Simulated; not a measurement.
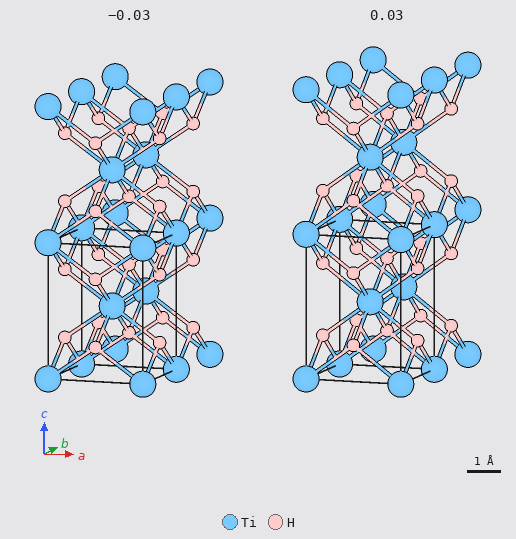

Solid TiH₂ (set up in Fm-3m), under strain along c alone (the other axes held, atoms fixed by symmetry), with energies (extrapolated to zero smearing) counted from the relaxed crystal, which is the row at zero; the cubic crystal is set up in a tetragonal cell with a = a(cubic)/√2 and c = a(cubic). The picture shows the first and the last member. A ball-and-stick model of the cell of the calculation, repeated 1 × 2 × 2 with one cell outlined, seen slightly off an axis.

Computed with an electronic-structure code: DFT PBEsol, scalar-relativistic, plane waves, PAW. Settings: plane-wave cutoff 420 eV; k-point mesh 12 × 12 × 8; occupations gaussian; smearing width 0.1 eV; no spin polarisation.

```tsv
strain	energy (meV/atom)	a (Å)	c (Å)
−0.03	2.29	3.094	4.245
−0.02	?	?	?
−0.01	0.27	3.094	4.332
0.0	0.00	3.094	4.376
0.01	0.23	3.094	4.420
0.02	0.98	3.094	4.464
0.03	2.30	3.094	4.507
```

Q: Estimate the missing row from the others, and compare with the calculation.

A: A parabola through three neighbouring rows (−0.03, −0.01, 0.0) gives, with Lagrange weights, (0.3333)(2.29) + (1.0000)(0.27) + (−0.3333)(0.00) = 1.03 meV/atom. The calculation gives 1.02 meV/atom (a = 3.094 Å, c = 4.288 Å). The estimate is 0.01 meV/atom too high. From the first member to the last: Ti–Ti 3.048 → 3.141 Å, H–Ti 1.876 → 1.914 Å.

The whole series:

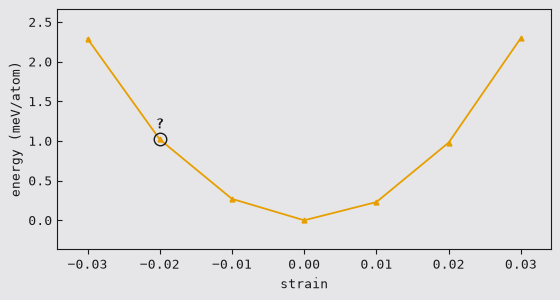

Time and hardware: 7 of the runs behind this (PBEsol single point; inputs of 6 atoms) needed 3 to 4.7 s of wall time each (median 3.4 s), on one thread (processor not recorded). The program was a development build.
